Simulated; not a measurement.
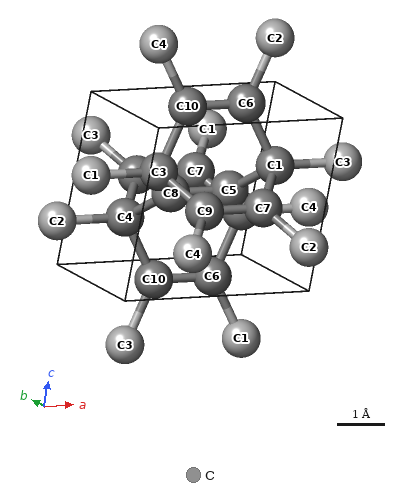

Figure 1. The structure as given in the input (ball-and-stick view of the cell of the calculation, seen slightly off an axis; neighbours outside the cell are drawn fainter; atoms are numbered from 1 in the order of the input). An atom can appear more than once, as a periodic image. Near neighbours in the periodic cell (some may lie outside the picture): C has 4 C at 1.53 to 1.54 Å; C has 3 C at 1.32 to 1.54 Å.

# Mending a single-point calculation on C

System: C (10 atoms in the cell).
Method of run 1: DFT, scan0x, plane waves, PAW.

The structure derives from an entry of the Crystallography Open Database. Text and figures count atoms from 1; the logs count them from 0 in places.

The input, run 1:
```yaml
crystal:
  lattice:
    - [4.1546453269, 0.0, 0.0]
    - [0.0, 4.824212822, 0.0]
    - [0.0, -2.412106411, 4.1778908571]
  atoms:
    - { symbol: C, position: [0.8160606683, 0.3333333333, 0.6666666667] }
    - { symbol: C, position: [0.8160606683, 0.6666666667, 0.3333333333] }
    - { symbol: C, position: [0.1839393317, 0.3333333333, 0.6666666667] }
    - { symbol: C, position: [0.1839393317, 0.6666666667, 0.3333333333] }
    - { symbol: C, position: [0.6592708368, 0.5, 0.5] }
    - { symbol: C, position: [0.6592708368, 0.5, 0.0] }
    - { symbol: C, position: [0.6592708368, 0.0, 0.5] }
    - { symbol: C, position: [0.3407291632, 0.5, 0.5] }
    - { symbol: C, position: [0.3407291632, 0.0, 0.5] }
    - { symbol: C, position: [0.3407291632, 0.5, 0.0] }
basis:
  ecutwfc: 500
kpoints:
  mp_grid: { grid: [8, 7, 8] }
hamiltonian:
  xc: scan0x
scf:
  occupations: { method: gaussian, width: 0.1 }
  max_iter: 75
output:
  forces: true
  eigenvalues: true
  stress: true
```

Launched with:
```bash
dft run input.yaml --threads 4 --pin off --max-ram 10240MiB --backend cpu --events-out ev --progress --plain --runs-dir out
```

Hardware: 4 threads of Intel Xeon (Sapphire Rapids), 64 GiB of memory available, shared host.

Output (run 1):
```
Error: YAML parse error: error: line 22 column 7: hamiltonian.xc: unknown variant `scan0x`, expected one of `lda`, `lda-pw`, `pw92`, `pbe`, `pbesol`, `rpbe`, `revpbe`, `blyp`, `pbe0`, `revpbe0`, `b3lyp`, `b3lyp5`, `hse06`, `wpbeh`, `hiss`, `lc_wpbe`, `cam_b3lyp`, `hf`, `r2scan`, `r2scanh`, `r2scan0`, `r2scan50`
  --> <input>:22:7
   |
20 |   mp_grid: { grid: [8, 7, 8] }
21 | hamiltonian:
22 |   xc: scan0x
   |       ^ hamiltonian.xc: unknown variant `scan0x`, expected one of `lda`, `lda-pw`, `pw92`, `pbe`, `pbesol`, `rpbe`, `revpbe`, `blyp`, `pbe0`, `revpbe0`, `b3lyp`, `b3lyp5`, `hse06`, `wpbeh`, `hiss`, `lc_wpbe`, `cam_b3lyp`, `hf`, `r2scan`, `r2scanh`, `r2scan0`, `r2scan50`
23 | scf:
24 |   occupations: { method: gaussian, width: 0.1 }
   |
```

> What should be changed in this input?

The input was spoiled on purpose: an unknown functional (`hamiltonian.xc`). The program refused the input: “YAML parse error: error: line 22 column 7: hamiltonian.xc: unknown variant `scan0x`, expected one of `lda`, `lda-pw`, `pw92`, `pbe`, `pbesol`, `rpbe`, `revpbe`, `blyp`, `pbe0`, `revpbe0`, `b3lyp`, `b3lyp5`, `hse06`, `wpbeh`, `hiss`, `lc_wpbe`, `cam_b3lyp`, `hf`, `r2scan`, `r2scanh`, `r2scan0`, `r2scan50` …”

A run of the same system that converges differs from this input as follows (lines with − go, lines with + come):
```diff
-  xc: scan0x
+  xc: r2scan
-  max_iter: 75
```

Output, shortened to warnings, some set-up lines, iterations and results (run 2):
```
Warning: crystal.symmetry: narrowed to the stabiliser of the k-point mesh — unitary ops 24 → 4; excluded 20 operations that carry a point of the 8×7×8 mesh (shift [0, 0, 0]) off the mesh (the run samples exactly the mesh kpoints.mp_grid names, as under crystal.symmetry.detect: false, and its converged state has the mesh's symmetry, not the crystal's; ε∞, the Born charges and the force constants …
Basis set: ecut = 500 eV, 2145 PW (Γ), exchange–correlation on 128×144×144 points (64 copies of the dense FFT grid, shifted against one another)
Symmetry: 4 space group operations
k-points: 145 of 448
Initial density: superposition of atomic densities (neutral atoms: chi_scale 0, normalization atom), corrected by the library's trained network
[...]
SCF iter   1: F=—  HF=-2510.588791 eV  |F-HF|=—  |Δ(HF+E_count)|=         —  Δρ=1.91e-2  dr2=4.08e-1  dr2_τ=1.99e0  ethr=1.77e-3  ⟨swp⟩=5.8  Hψ=20333  notcnv=0  defer=203
SCF iter   2: F=—  HF=-2510.719573 eV  |F-HF|=—  |Δ(HF+E_count)|=   1.31e-1  Δρ=1.09e-2  dr2=1.27e-1  dr2_τ=3.38e-3  ethr=1.02e-3  ⟨swp⟩=2.6  Hψ=8472  notcnv=0  defer=569
SCF iter   3: F=—  HF=-2510.694544 eV  |F-HF|=—  |Δ(HF+E_count)|=   2.50e-2  Δρ=2.41e-3  dr2=1.18e-2  dr2_τ=3.54e-4  ethr=3.17e-4  ⟨swp⟩=2.0  Hψ=6568  notcnv=0  defer=569
SCF iter   4: F=—  HF=-2510.694651 eV  |F-HF|=—  |Δ(HF+E_count)|=   1.07e-4  Δρ=1.06e-3  dr2=2.37e-3  dr2_τ=2.68e-5  ethr=2.95e-5  ⟨swp⟩=2.5  Hψ=6523  notcnv=0  defer=569
SCF iter   5: F=—  HF=-2510.695733 eV  |F-HF|=—  |Δ(HF+E_count)|=   1.08e-3  Δρ=3.32e-4  dr2=1.99e-4  dr2_τ=4.04e-6  ethr=5.92e-6  ⟨swp⟩=2.7  Hψ=6471  notcnv=0  defer=569
SCF iter   6: F=—  HF=-2510.696034 eV  |F-HF|=—  |Δ(HF+E_count)|=   3.02e-4  Δρ=1.01e-4  dr2=1.55e-5  dr2_τ=3.01e-7  ethr=4.98e-7  ⟨swp⟩=2.2  Hψ=6355  notcnv=0  defer=569
SCF iter   7: F=—  HF=-2510.696065 eV  |F-HF|=—  |Δ(HF+E_count)|=   3.09e-5  Δρ=3.11e-5  dr2=1.61e-6  dr2_τ=2.40e-8  ethr=3.87e-8  ⟨swp⟩=2.2  Hψ=7047  notcnv=0  defer=569
SCF iter   8: F=—  HF=-2510.696066 eV  |F-HF|=—  |Δ(HF+E_count)|=   1.15e-6  Δρ=9.82e-6  dr2=1.82e-7  dr2_τ=2.29e-9  ethr=4.03e-9  ⟨swp⟩=2.1  Hψ=6140  notcnv=0  defer=569
SCF iter   9: F=-2510.696067 eV  HF=-2510.696067 eV  |F-HF|=2.35e-8  |Δ(HF+E_count)|=   1.88e-7  Δρ=3.09e-6  dr2=1.11e-8  dr2_τ=5.86e-10  ethr=2.50e-10  ⟨swp⟩=11.2  Hψ=21202  …
SCF 1 converged in 9 iterations: F = -2510.696067 eV  dr2 = 1.11e-8
SCF converged after 9 iterations
Free energy (F): -2510.696067 eV
Harris-Foulkes:  -2510.696067 eV  (|F-HF|=2.35e-8)
Internal energy: -2510.693982 eV  (E = F + TS)
E sigma→0 (E₀):  -2510.695024 eV
Entropy (-TS):   -0.002085 eV (-0.208 meV/atom)
Fermi energy:    8.131392 eV
--- Per-component energies (eV) ---
  E_band       = -68.336355
  E_kinetic    = 909.283945
  E_local      = -1636.542948  (includes V_loc(G=0)·N_el)
  E_nonlocal   = 266.328000
  E_hartree    = 538.306596
  E_xc         = -472.463228
  E_vxc        = -653.807064  (∫ρ·V_xc dr)
  E_paw        = -1007.519976  (= ΣΔE_a)
  E_vpaw       = -65.974936  (= ΣTr[D̂ρ^β])
  E_aug_tail   = 0.000043  (compensation charges beyond the density's cutoff)
  E_vtau       = 35.764158  (kinetic-family band-sum trace: ∫τ·v_τ [+ j·A + Jᵃ·Aᵃ] dr)
  E_ewald      = -1107.838676
  E_core_change = -0.247737  (= ΣΔE_core)
  E_smearing   = -0.002085  (= −TS)
  E_closure    = 0.000000  (closes the sum)
  Σ components = -2510.696067   (vs F -2510.696067, Δ=0.00e0)
--- Forces (eV/Å), atoms counted from 1 ---
  atom   1  C      0.00170878    -0.00029344    -0.00080344
  atom   2  C      0.00170878     0.00029344     0.00080344
  atom   3  C     -0.00170878    -0.00029344    -0.00080344
  atom   4  C     -0.00170878     0.00029344     0.00080344
  atom   5  C     -0.00208744    -0.00000000     0.00000000
  atom   6  C     -0.00153841     0.00000000     0.00000000
  atom   7  C     -0.00164788    -0.00000000     0.00000000
  atom   8  C      0.00208744     0.00000000     0.00000000
  atom   9  C      0.00164788     0.00000000     0.00000000
  atom  10  C      0.00153841    -0.00000000     0.00000000
  max |Σ_I F_I| component: 8.67e-19 eV/Å
--- Stress (GPa, compression-positive) ---
       -0.001076       0.000000       0.000000
        0.000000       0.038672       0.000803
        0.000000       0.000803       0.023463
  P = ⅓ Tr σ = 0.0204 GPa (0.204 kbar)
```

The two runs side by side:

| quantity | run 1 | run 2 |
| --- | --- | --- |
| outcome | refused | converged |
| free energy per atom (eV) | – | −251.0696 |
| gap on the mesh (eV) | – | 0.00 |
| pressure (GPa) | – | 0.02 |
| volume per atom (Å³) | – | 8.37 |
| largest force (eV/Å) | – | 0.002 |
| SCF iterations | – | 9 |
| irreducible k-points | – | 145 |
| plane waves at Γ | – | 2145 |

Notes on run 2: Warnings of the run: the k-point mesh lowers the symmetry that the run can use.
